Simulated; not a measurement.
## Single-point calculation of CoO

System: CoO (2 atoms in the cell).
Method: DFT, PBE, plane waves, PAW, spin-polarised.

The structure derives from an entry of the Crystallography Open Database. Figures and captions count atoms from 1; the log counts them from 0 in places.

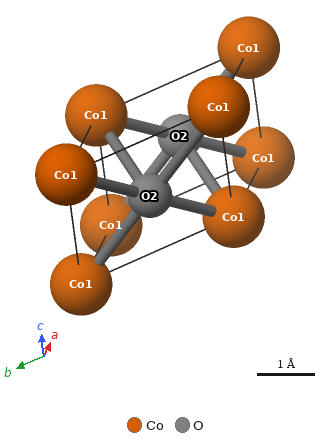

*The structure (ball-and-stick view of the reduced cell, seen at an oblique angle; atoms are numbered from 1 in the order of the input). An atom can appear more than once, as a periodic image.*

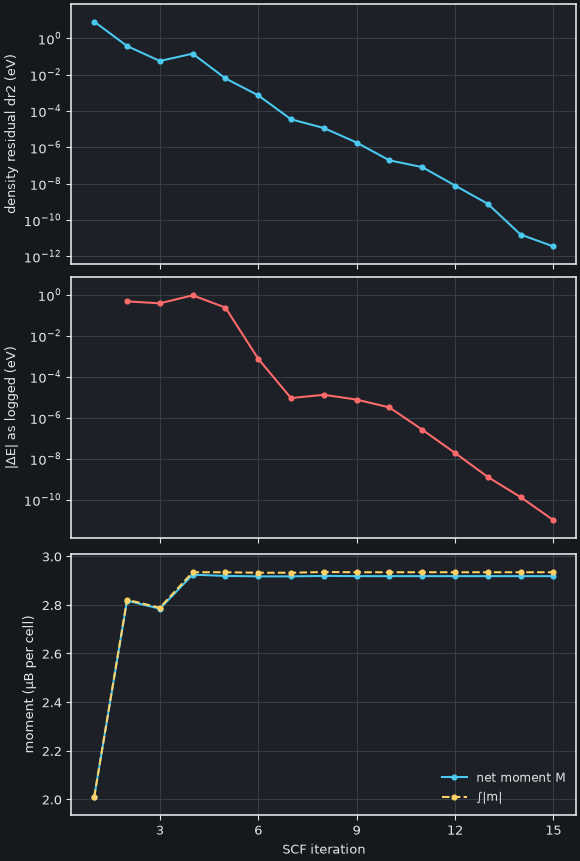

*Convergence of the self-consistent field: density residual dr2, size of the energy change and magnetic moment against the SCF iteration.*

The residual comes down, with one marked jump up, by a factor of about 2.5, at step 4. The net moment goes from 2.0 to 2.9 μB per cell.

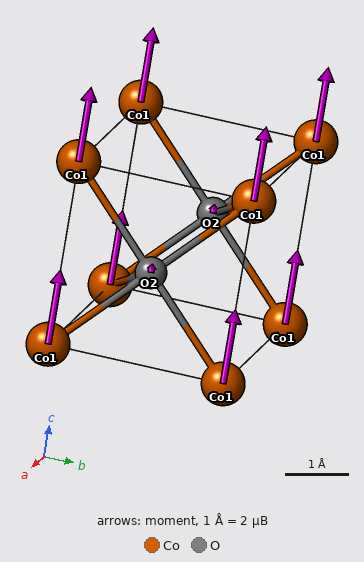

*Magnetic moments of the sites as pink arrows (ball-and-stick view of the reduced cell, seen slightly off an axis; atoms are numbered from 1 in the order of the input); small moments hardly show. The run is collinear, so the axis drawn is arbitrary.*

Site moments: Co1 (2.48 μB); O2 (0.32 μB). They are counted near the atoms and needn't add up to the moment of the cell.

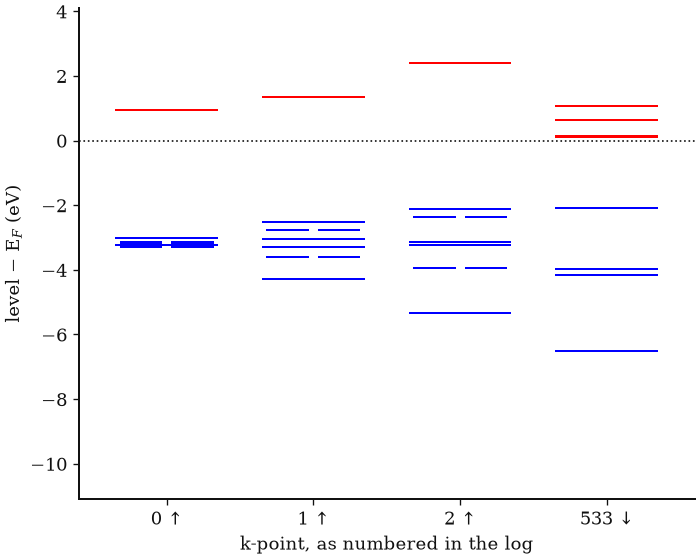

*Kohn–Sham levels near the Fermi level (dotted) at the few k-points that the log prints; levels within 0.02 eV of each other stand side by side.*

The system is metallic on the full mesh.

These pictures come from the run below.

## Input
```yaml
crystal:
  lattice:
    - [3.0160003058, 0.0, 0.0]
    - [0.0, 3.0160003058, 0.0]
    - [1.5080001529, -1.5080001529, 2.1072499549]
  atoms:
    - { symbol: Co, position: [0.0, 0.0, 0.0], spin: 2.73 }
    - { symbol: O, position: [0.5, 0.5, 0.0], spin: 0.35 }
basis:
  ecutrho_ratio: 8
kpoints:
  mp_grid: { grid: [11, 11, 16] }
hamiltonian:
  xc: pbe
scf:
  occupations: { method: gaussian, width: 0.1 }
  mixing: { preconditioner: none }
output:
  forces: true
  eigenvalues: true
  stress: true
magnetization:
  spin_polarized: true
accuracy: high
```

Command:
```bash
dft run input.yaml --threads 2 --pin off --max-ram 5120MiB --backend cpu --events-out ev --progress --plain --runs-dir out
```

## Output
```
Warning: crystal.symmetry: narrowed to the stabiliser of the k-point mesh — unitary ops 16 → 4; excluded 12 operations that carry a point of the 11×11×16 mesh (shift [0, 0, 0]) off the mesh (the run samples exactly the mesh kpoints.mp_grid names, as under crystal.symmetry.detect: false, and its converged state has the mesh's symmetry, not the crystal's; ε∞, the Born charges and the force constants of a linear response (`dielectric:` by the response, `phonons.method: dfpt`) are averaged over those of the crystal's operations that the state keeps within a tolerance, where `mesh_tensors`, `unaveraged_element` or `gamma_mean_max_change_ev_ang2` stands beside them; a row that `dielectric.field_direction` solves alone is averaged likewise, with nothing beside; a Γ-centred mesh of equal divisions is mapped onto itself by every operation and keeps the whole group, as does a half-shifted one under kpoints.further_shifts: images)
Engine: dft, x86_64-unknown-linux-gnu
Pseudopotentials: kind: paw
Pseudopotential: Co, paw, valence charge 17, recommended cutoff 420 eV (normal), Co.paw
Pseudopotential: O, paw, valence charge 6, recommended cutoff 420 eV (normal), O.paw
Functional definition: PBE
  parameter kappa = 0.804
  parameter beta = 0.06672455060314922
  exchange = pbe_x(kappa = kappa, mu = beta*pi^2/3)
  correlation = pbe_c(beta = beta)
Crystal: 2 atoms, lattice volume = 19.168 Å³
Basis set: ecut = 420 eV, 339 PW (Γ), exchange–correlation on 72×72×72 points (8 copies of the dense FFT grid, shifted against one another)
Bands: 18, of which v1, the nominal top of the filled ones, is band 12 counted from 1 (11 counted from 0)
Symmetry: 4 space group operations
k-points: 534 of 1936
Non-local potential: Co, projectors of the file, l = 0: 3, l = 1: 2, l = 2: 3, l = 3: 1
Non-local potential: O, projectors of the file, l = 0: 2, l = 1: 2, l = 2: 1
PAW form: soft (Blöchl's): semilocal exchange-correlation on the pseudo side does not see the compensation charge
PAW one-centre angular grid: Co, 590 points (default); XC on 64 Gauss nodes
PAW one-centre angular grid: O, 110 points (default); XC on 64 Gauss nodes
Initial density: superposition of atomic densities (chi_scale 0.1, normalization cell, long waves kept (reshape's long-wave potential 0.00 eV rms))
Starting moments: Σ|m| = 3.08 μB on 2 of 2 sites
Initial wavefunctions: pseudopotential atomic-orbital guess
Functional: x = pbe(κ = 0.804, μ = 0.2195149727645171), c = pbe(β = 0.06672455060314922)
SCF iter   1: F=—  HF=-5691.029546 eV  |F-HF|=—  |Δ(HF+E_count)|=         —  Δρ=1.80e-1 (↑7.89e-2 ↓1.80e-1)  dr2=8.24e0  dr2_m=9.37e-1  M=2.010 μB ∫|m|=2.010 μB  β_m=0.30  ethr=3.10e-3  ⟨swp⟩=5.5  Hψ=80513  notcnv=0
Mixer restart at iter 1: flushing history
SCF iter   2: F=—  HF=-5690.556723 eV  |F-HF|=—  |Δ(HF+E_count)|=   4.73e-1  Δρ=6.62e-2 (↑2.22e-2 ↓6.62e-2)  dr2=3.74e-1  dr2_m=1.67e-1  M=2.817 μB ∫|m|=2.821 μB  β_m=0.27  ethr=3.10e-3  ⟨swp⟩=3.0  Hψ=50405  notcnv=0  defer=1221
SCF iter   3: F=—  HF=-5690.938146 eV  |F-HF|=—  |Δ(HF+E_count)|=   3.81e-1  Δρ=3.53e-2 (↑2.04e-2 ↓3.53e-2)  dr2=5.59e-2  dr2_m=9.31e-2  M=2.784 μB ∫|m|=2.788 μB  β_m=0.64  ethr=1.63e-3  ⟨swp⟩=2.5  Hψ=38407  notcnv=0  defer=1228
SCF iter   4: F=—  HF=-5691.873116 eV  |F-HF|=—  |Δ(HF+E_count)|=   9.35e-1  Δρ=3.60e-2 (↑1.57e-2 ↓3.60e-2)  dr2=1.42e-1  dr2_m=8.40e-2  M=2.924 μB ∫|m|=2.934 μB  β_m=0.82  ethr=2.43e-4  ⟨swp⟩=2.3  Hψ=41712  notcnv=0  defer=1255
SCF iter   5: F=—  HF=-5692.108831 eV  |F-HF|=—  |Δ(HF+E_count)|=   2.36e-1  Δρ=7.69e-3 (↑3.54e-3 ↓7.69e-3)  dr2=6.19e-3  dr2_m=4.69e-3  M=2.919 μB ∫|m|=2.934 μB  β_m=0.88  ethr=2.43e-4  ⟨swp⟩=2.4  Hψ=33323  notcnv=0  defer=1256
SCF iter   6: F=—  HF=-5692.109577 eV  |F-HF|=—  |Δ(HF+E_count)|=   7.46e-4  Δρ=2.56e-3 (↑2.56e-3 ↓2.53e-3)  dr2=7.21e-4  dr2_m=9.29e-4  M=2.917 μB ∫|m|=2.932 μB  β_m=0.94  ethr=2.69e-5  ⟨swp⟩=1.0  Hψ=27799  notcnv=0  defer=1255
SCF iter   7: F=—  HF=-5692.109586 eV  |F-HF|=—  |Δ(HF+E_count)|=   9.05e-6  Δρ=1.07e-3 (↑6.24e-4 ↓1.07e-3)  dr2=3.46e-5  dr2_m=1.17e-4  M=2.917 μB ∫|m|=2.932 μB  β_m=0.97  ethr=3.14e-6  ⟨swp⟩=2.0  Hψ=26155  notcnv=0  defer=1255
SCF iter   8: F=—  HF=-5692.109599 eV  |F-HF|=—  |Δ(HF+E_count)|=   1.31e-5  Δρ=5.60e-4 (↑5.02e-4 ↓5.60e-4)  dr2=1.15e-5  dr2_m=4.71e-5  M=2.919 μB ∫|m|=2.935 μB  β_m=0.99  ethr=1.51e-7  ⟨swp⟩=2.1  Hψ=30579  notcnv=0  defer=1255
SCF iter   9: F=—  HF=-5692.109607 eV  |F-HF|=—  |Δ(HF+E_count)|=   7.64e-6  Δρ=1.69e-4 (↑9.47e-5 ↓1.69e-4)  dr2=1.82e-6  dr2_m=2.43e-6  M=2.918 μB ∫|m|=2.934 μB  β_m=0.99  ethr=5.00e-8  ⟨swp⟩=2.1  Hψ=24643  notcnv=0  defer=1255
SCF iter  10: F=—  HF=-5692.109610 eV  |F-HF|=—  |Δ(HF+E_count)|=   3.17e-6  Δρ=5.36e-5 (↑1.20e-5 ↓5.36e-5)  dr2=1.90e-7  dr2_m=1.23e-7  M=2.918 μB ∫|m|=2.934 μB  β_m=1.00  ethr=7.91e-9  ⟨swp⟩=2.0  Hψ=30642  notcnv=0  defer=1255
SCF iter  11: F=—  HF=-5692.109611 eV  |F-HF|=—  |Δ(HF+E_count)|=   2.60e-7  Δρ=2.69e-5 (↑2.69e-5 ↓1.34e-5)  dr2=8.11e-8  dr2_m=4.59e-8  M=2.918 μB ∫|m|=2.934 μB  β_m=0.83  ethr=8.28e-10  ⟨swp⟩=2.0  Hψ=31715  notcnv=0  defer=1255
SCF iter  12: F=—  HF=-5692.109611 eV  |F-HF|=—  |Δ(HF+E_count)|=   1.91e-8  Δρ=7.49e-6 (↑7.49e-6 ↓5.88e-6)  dr2=7.86e-9  dr2_m=5.68e-9  M=2.918 μB ∫|m|=2.934 μB  β_m=0.91  ethr=3.53e-10  ⟨swp⟩=2.4  Hψ=29315  notcnv=0  defer=1255
iter 13 met the thresholds in force, and the SCF goes on for the forces or the stress (scf.convergence.dr2_threshold)
SCF iter  13: F=-5692.109611 eV  HF=-5692.109611 eV  |F-HF|=6.12e-10  |Δ(HF+E_count)|=   1.28e-9  Δρ=1.74e-6 (↑1.74e-6 ↓1.61e-6)  dr2=7.69e-10  dr2_m=2.84e-10  M=2.918 μB ∫|m|=2.934 μB  β_m=0.96  ethr=3.42e-11  ⟨swp⟩=7.0  Hψ=78097  notcnv=0
SCF iter  14: F=—  HF=-5692.109611 eV  |F-HF|=—  |Δ(HF+E_count)|=  1.33e-10  Δρ=4.03e-7 (↑1.82e-7 ↓4.03e-7)  dr2=1.57e-11  dr2_m=1.02e-11  M=2.918 μB ∫|m|=2.934 μB  β_m=0.98  ethr=3.34e-12  ⟨swp⟩=1.8  Hψ=22610  notcnv=0
SCF iter  15: F=-5692.109611 eV  HF=-5692.109611 eV  |F-HF|=0.00e0  |Δ(HF+E_count)|=  1.00e-11  Δρ=2.86e-7 (↑4.32e-8 ↓2.86e-7)  dr2=3.48e-12  dr2_m=3.71e-12  M=2.918 μB ∫|m|=2.934 μB  ethr=1.00e-12  ⟨swp⟩=4.0  Hψ=76109  notcnv=0
SCF 1 converged in 15 iterations: F = -5692.109611 eV  dr2 = 3.48e-12
  greatest PAW one-centre occupation: 1.004 electrons in one spin orbital (limit 2), on the Co atom at site 0 (counted from 0), in its partial waves of l = 1
SCF converged after 15 iterations
Magnetization: 2.9184 μB (12.9592 up, 10.0408 down)
Absolute magnetization: 2.9339 μB (∫|ρ↑−ρ↓|, with the PAW one-centre terms)
Spin contamination: 0.0081 ħ² per cell (⟨S²⟩ above its minimum at these occupations)
Per-site moments (μB) at R_I (Å): [(2.477142384914853, 0.8692406063962499), (0.3172478525238422, 0.8692406063962499)]
Free energy (F): -5692.109611 eV
Harris-Foulkes:  -5692.109611 eV  (|F-HF|=0.00e0)
Internal energy: -5692.088668 eV  (E = F + TS)
E sigma→0 (E₀):  -5692.099139 eV
Entropy (-TS):   -0.020943 eV (-10.472 meV/atom)
Fermi energy:    14.058245 eV
--- Per-component energies (eV) ---
  E_band       = -302.042030
  E_kinetic    = 617.791755
  E_local      = -3421.697292  (includes V_loc(G=0)·N_el)
  E_nonlocal   = 514.255689
  E_hartree    = 1405.249208
  E_xc         = -228.713275
  E_vxc        = -293.938281  (∫ρ·V_xc dr)
  E_paw        = -1676.984749  (= ΣΔE_a)
  E_vpaw       = -528.952460  (= ΣTr[D̂ρ^β])
  E_aug_tail   = 0.000136  (compensation charges beyond the density's cutoff)
  E_ewald      = -2901.990140
  E_smearing   = -0.020943  (= −TS)
  E_closure    = -0.000000  (closes the sum)
  Σ components = -5692.109611   (vs F -5692.109611, Δ=0.00e0)
--- Forces (eV/Å), atoms counted from 1 ---
  atom   1  Co    -0.00000000    -0.00000000     0.00000000
  atom   2  O      0.00000000     0.00000000     0.00000000
  max |Σ_I F_I| component: 1.18e-29 eV/Å
--- Stress (GPa, compression-positive) ---
       -0.098943       0.015080      -0.000298
        0.015080      -0.098943       0.000298
       -0.000297       0.000297       0.014758
  P = ⅓ Tr σ = -0.0610 GPa (-0.610 kbar)
--- Band table (eV; the first three rows and the last of 1068) ---
  k-point 0 ↑: bands = ["-82.8270", "-46.1561", "-46.0586", "-46.0586", "-6.2789", "10.7549", "10.7671", "10.8158", "10.8569", "10.8569", "10.9051", "10.9052", "11.0452", "15.0040", "30.8054", "32.1035", "32.1036", "32.1587"]
  k-point 1 ↑: bands = ["-82.8269", "-46.1576", "-46.0592", "-46.0592", "-6.2222", "9.7738", "10.4686", "10.4686", "10.7811", "11.0094", "11.3033", "11.3034", "11.5264", "15.4210", "29.8031", "31.5766", "31.5766", "33.4539"]
  k-point 2 ↑: bands = ["-82.8264", "-46.1616", "-46.0608", "-46.0608", "-6.0624", "8.7342", "10.1112", "10.1112", "10.8211", "10.9079", "11.6828", "11.6828", "11.9406", "16.4636", "28.5977", "30.7105", "30.7105", "31.4857"]
  k-point 533 ↓: bands = ["-79.7657", "-43.1459", "-43.1276", "-43.1035", "-4.4270", "7.5620", "9.8933", "10.0817", "11.9697", "14.1556", "14.2135", "14.6858", "15.1245", "20.8764", "24.2550", "26.2297", "30.1763", "30.7796"]
```

## Summary

| quantity | value |
| --- | --- |
| outcome | converged |
| space group (tolerance 0.01 Å) | I4/mmm (139) |
| electrons treated | 23 |
| free energy | −5692.1096 eV |
| Fermi energy | 14.058 eV |
| gap on the k-point mesh | none (metallic) |
| net moment of the cell | 2.92 μB |
| integrated absolute moment | 2.93 μB |
| pressure | −0.06 GPa |
| largest force (length of the vector) | under 0.001 eV/Å |
| hardware | 2 threads of Intel Xeon @ 2.50GHz (Skylake/Cascade Lake), 32 GiB of memory available, shared host |
| wall time | 25 s (CPU time 48 s) |
| peak memory | 0.67 GiB |

## Remarks

Settings noted for this run: scf.mixing.preconditioner set to none; accuracy set to high; basis.ecutrho_ratio set to 8; basis.ecutwfc removed. Warnings of the run: the k-point mesh lowers the symmetry that the run can use.
